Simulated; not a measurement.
## A point defect in InP: an electron-density study

Supercell: a = 12.43 Å, b = 12.43 Å, c = 12.43 Å, α = 60.00°, β = 60.00°, γ = 60.00°.

Computed with DFT PBE, scalar-relativistic, plane waves, PAW.

Core electrons are frozen (PAW), so the maps are meaningful between the atoms, not at the nuclei.

## 1. The defect

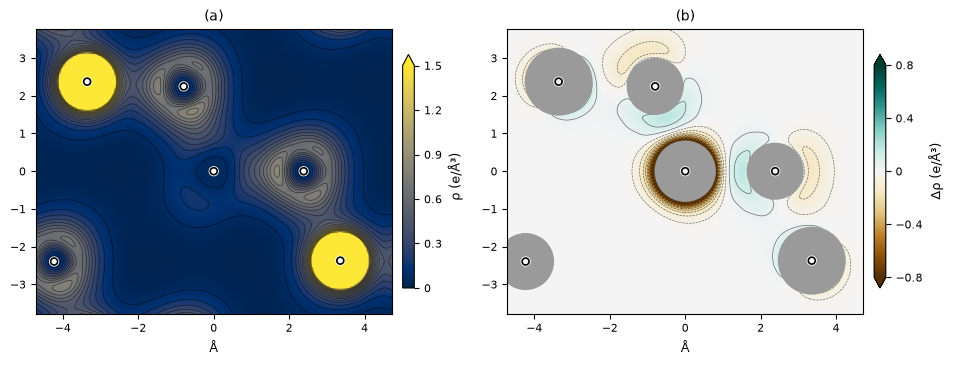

A point defect in InP, in a 54-site supercell (relaxed): (a) valence pseudo-density and (b) its difference from the perfect crystal, on a plane through the defect site (centre) and two of its neighbours; periodic copies of the defect may show near the edges. Circles mark nuclei; grey discs cover the cores in (b).

Host space group F-43m; k mesh 1×1×1 (Γ alone, too coarse to place levels well against the band edges), Gaussian smearing of 0.05 eV; spin-polarised. The defect started at one place with small seeded moments; other sites and spin states weren't tried.

Question: Which defect is it: interstitial Li, interstitial H or Al on an indium site?

Answer: Al on an indium site: the site holds an atom whose density differs from that of its host twins. Counted by group, the number of valence electrons is unchanged (the map also holds the semicore shells that the PAW files keep).

## 2. States near the Fermi level

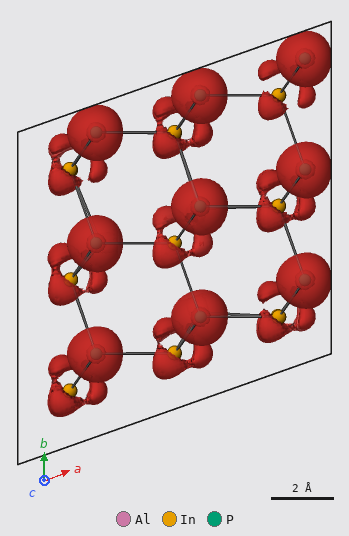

Al on an indium site in InP (54-site supercell, relaxed). Density of the Kohn–Sham states between +0.33 and +0.39 eV from the Fermi level (set midway between the highest filled and lowest empty level), scaled to one electron: red surface at 0.002 1/Å³, in the supercell (defect at the centre) seen along the c axis.

Question: Describe this state.

Answer: The summed density of these states is spread over much of the cell: about 10 % lies on the five atoms within 2.4 Å of the site, out of 54.
Shares are sums over atomic cells sized by the Bader volumes.
Projected on a minimal set of atomic orbitals, a measure other than the cells, its character is In 5s (55 %) and P 3s (45 %).
The window holds 2 spin-orbitals, empty.
The perfect supercell's gap on this k mesh is 0.7 eV (semilocal functionals narrow gaps, and a coarse mesh can miss the band edges).

## 3. Changing the charge

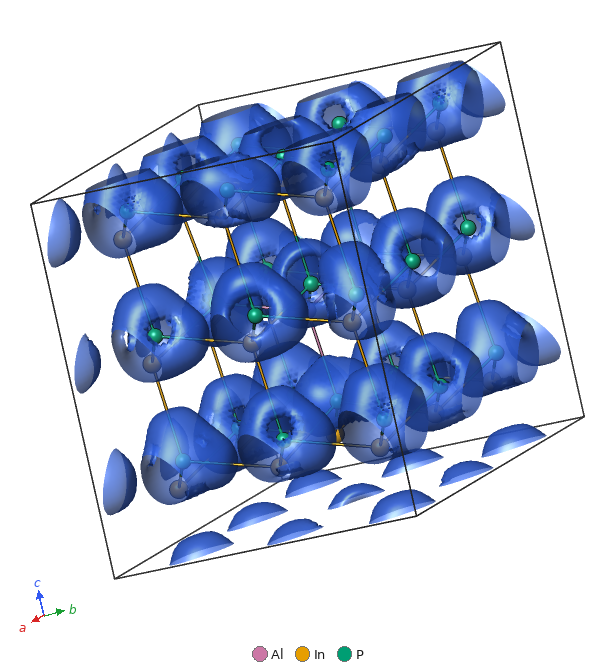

Al on an indium site in InP (54-site supercell, charge +1 at the neutral defect's positions). Change of density from the neutral defect, for each electron removed, positive where density is lost: blue surfaces at +0.0015, none at −0.0015 1/Å³, in the supercell (defect at the centre) seen slightly off an axis (the regions close to the nuclei are left out). Cores are masked to 0.8 Å (Al), 0.9 Å (In) and 0.8 Å (P).

Host space group F-43m; k mesh 1×1×1 (Γ alone, too coarse to place levels well against the band edges), Gaussian smearing of 0.05 eV; spin-polarised; the charge is compensated by a uniform background, with no correction for the cell's size. The defect started at one place with small seeded moments; other sites and spin states weren't tried.

Question: Where does the charge come from or go?

Answer: The map is the change of the whole density, so it holds the host's screening as well as the carrier: under 10 % of it stands above the even share that like atoms far from the site hold, and about 10 % lies on the five atoms within 2.4 Å of the site, out of 54.
- Shares are sums over atomic cells sized by the Bader volumes.
- Neither charge state keeps a moment in this calculation; in the one with an odd electron count both spins share partly filled bands, which isn't shown to be the ground state.
- The charged cell has no gap at its Fermi level and the moment changes by less than the charge: the charge is exchanged largely with partly filled bands or levels, so in this small cell it isn't a clean charge state of the defect, whatever the isolated defect does.

Run times: 120 s (neutral defect), 6.1 s (perfect supercell), 22 s (state densities) and 120 s (charged defect), on 8 threads of AMD EPYC 7R32 (Zen 2), on a shared host.
